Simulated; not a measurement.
System: CoSi, space group Pm-3m (No. 221).

The given structure:
```
CELL_PARAMETERS angstrom
2.78133 0.00000 0.00000
0.00000 2.78133 0.00000
0.00000 0.00000 2.78133
ATOMIC_POSITIONS crystal
Co 0.00000 0.00000 0.00000
Si 0.50000 0.50000 0.50000
```

One of the inputs:
```
crystal:
  lattice:
    - [2.781334, 0.0, 0.0]
    - [0.0, 2.781334, 0.0]
    - [0.0, 0.0, 2.781334]
  atoms:
    - { symbol: Co, position: [0.0, 0.0, 0.0], spin: 2.0 }
    - { symbol: Si, position: [0.5, 0.5, 0.5] }
magnetization:
  spin_polarized: true
kpoints:
  mp_grid: { grid: [12, 12, 12] }
  band_path:
    path:
      - [0.0, 0.0, 0.0]
      - [0.0, 0.5, 0.0]
      - [0.5, 0.5, 0.0]
      - [0.0, 0.0, 0.0]
      - [0.5, 0.5, 0.5]
      - [0.0, 0.5, 0.0]
      - [0.5, 0.5, 0.5]
      - [0.5, 0.5, 0.0]
    npoints: 8
scf:
  occupations: { method: fermi_dirac, width: 0.03 }
hamiltonian:
  xc: r2scan
  pseudopotentials: { kind: all_electron, lapw: { basis_error: 0.00025 } }
output:
  forces: true
  stress: true
  eigenvalues: true
  populations: true
  dos: { projected: true, de: 0.2, e_range: [-14, 8] }
```

Method: periodic Kohn-Sham DFT of a crystal at fixed atoms, scaled to the stated factor times the given cell; pressure positive in compression. Level: r2SCAN, collinear spin. The state reached is ferromagnetic.

- method: all-electron LAPW
- relativity: scalar
- k mesh: 12×12×12
- occupations: Fermi–Dirac
- smearing width: 0.03 eV
- basis error target: 0.25 (meV/atom)
- nucleus: Gaussian

V(given) is 10.76 Å³/atom.

Describe the result: the pressure and cell moment against V/V(given). The V/V(given) takes the values 0.941, 0.970, 1.000, 1.030, 1.060.

The pressure falls from 9.5 GPa at V/V(given) 0.941 to −14.8 GPa at 1.060, and changes sign near 0.982. The cell moment rises from 0.861 μB at V/V(given) 0.941 to 0.924 μB at 1.060. The volume at zero pressure from a fit of the pressures is 10.6 Å³/atom. The bulk modulus from that fit is 211 GPa.

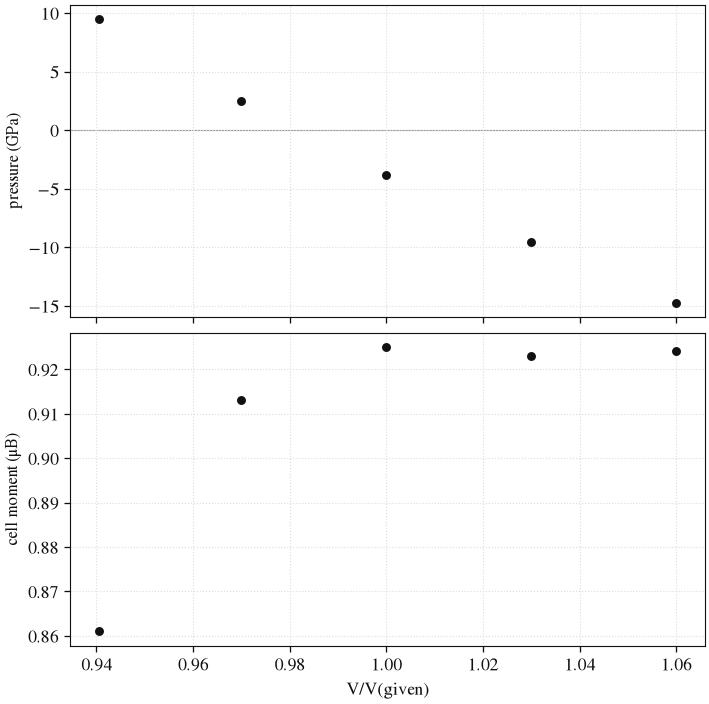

Caveats: the moment on Co can depend on the start.

Cost: 5 timed runs behind this (inputs of 2 atoms) took 68 to 81 s of wall time each (median 71 s), on one thread (processor not recorded). The program was a development build.
